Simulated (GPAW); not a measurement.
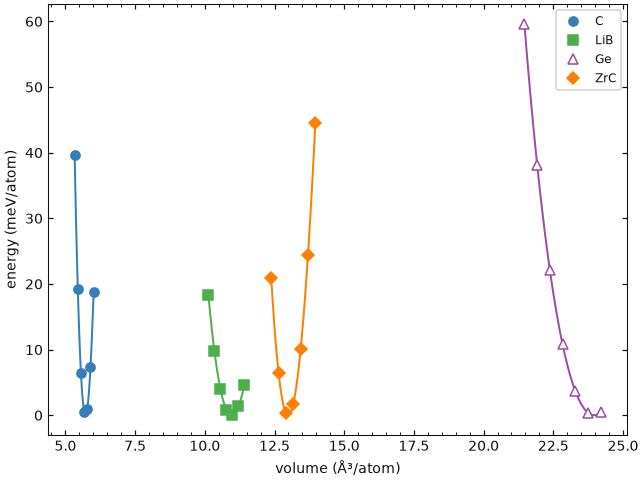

The figure shows the energy against volume, with one curve for each compound, for C, Ge, LiB and ZrC (all in space group P6_3/mmc (No. 194)).

Method: PAW DFT in plane waves, on a grid or in atomic orbitals, no spin polarisation; energies at scaled volumes of the given cell, shape and fractions fixed, counted from the fit's minimum, third-order Birch-Murnaghan fit (GPAW 26.7.0). Level: PBE.

- occupations: Fermi–Dirac
- smearing width: 0.05 eV
- potentials: GPAW PAW data sets (gpaw data 1.2.1)

Settings that differ: C: wave cutoff 800 eV, k mesh 12×12×7; LiB: wave cutoff 800 eV, k mesh 8×8×9; Ge: wave cutoff 600 eV, k mesh 8×8×4; ZrC: wave cutoff 800 eV, k mesh 9×9×5.

Tabulate the plotted points.

C:
```json
{"volume (Å³/atom)": "5.3318", "energy (meV/atom)": "39.64"}
{"volume (Å³/atom)": "5.4452", "energy (meV/atom)": "19.18"}
{"volume (Å³/atom)": "5.5587", "energy (meV/atom)": "6.38"}
{"volume (Å³/atom)": "5.6721", "energy (meV/atom)": "0.53"}
{"volume (Å³/atom)": "5.7856", "energy (meV/atom)": "1.03"}
{"volume (Å³/atom)": "5.8990", "energy (meV/atom)": "7.30"}
{"volume (Å³/atom)": "6.0124", "energy (meV/atom)": "18.83"}
```

LiB:
```json
{"volume (Å³/atom)": "10.13", "energy (meV/atom)": "18.40"}
{"volume (Å³/atom)": "10.34", "energy (meV/atom)": "9.82"}
{"volume (Å³/atom)": "10.56", "energy (meV/atom)": "4.04"}
{"volume (Å³/atom)": "10.77", "energy (meV/atom)": "0.85"}
{"volume (Å³/atom)": "10.99", "energy (meV/atom)": "0.02"}
{"volume (Å³/atom)": "11.21", "energy (meV/atom)": "1.36"}
{"volume (Å³/atom)": "11.42", "energy (meV/atom)": "4.68"}
```

Ge:
```json
{"volume (Å³/atom)": "21.46", "energy (meV/atom)": "59.65"}
{"volume (Å³/atom)": "21.92", "energy (meV/atom)": "38.19"}
{"volume (Å³/atom)": "22.38", "energy (meV/atom)": "22.12"}
{"volume (Å³/atom)": "22.83", "energy (meV/atom)": "10.81"}
{"volume (Å³/atom)": "23.29", "energy (meV/atom)": "3.67"}
{"volume (Å³/atom)": "23.75", "energy (meV/atom)": "0.33"}
{"volume (Å³/atom)": "24.20", "energy (meV/atom)": "0.45"}
```

ZrC:
```json
{"volume (Å³/atom)": "12.38", "energy (meV/atom)": "20.94"}
{"volume (Å³/atom)": "12.65", "energy (meV/atom)": "6.43"}
{"volume (Å³/atom)": "12.91", "energy (meV/atom)": "0.32"}
{"volume (Å³/atom)": "13.17", "energy (meV/atom)": "1.78"}
{"volume (Å³/atom)": "13.44", "energy (meV/atom)": "10.05"}
{"volume (Å³/atom)": "13.70", "energy (meV/atom)": "24.48"}
{"volume (Å³/atom)": "13.96", "energy (meV/atom)": "44.46"}
```

Note: the atomic fractions, and in a volume scan the shape, are frozen while scaling, which makes layered, chain and framework solids too stiff.

Run times: 4 timed runs behind this (PBE equation of state; inputs of 4 atoms) needed 2.6 to 10 min of wall time each, on one thread of various Arm Neoverse and Intel Xeon processors. The hosts were shared with other jobs, which can slow a run.
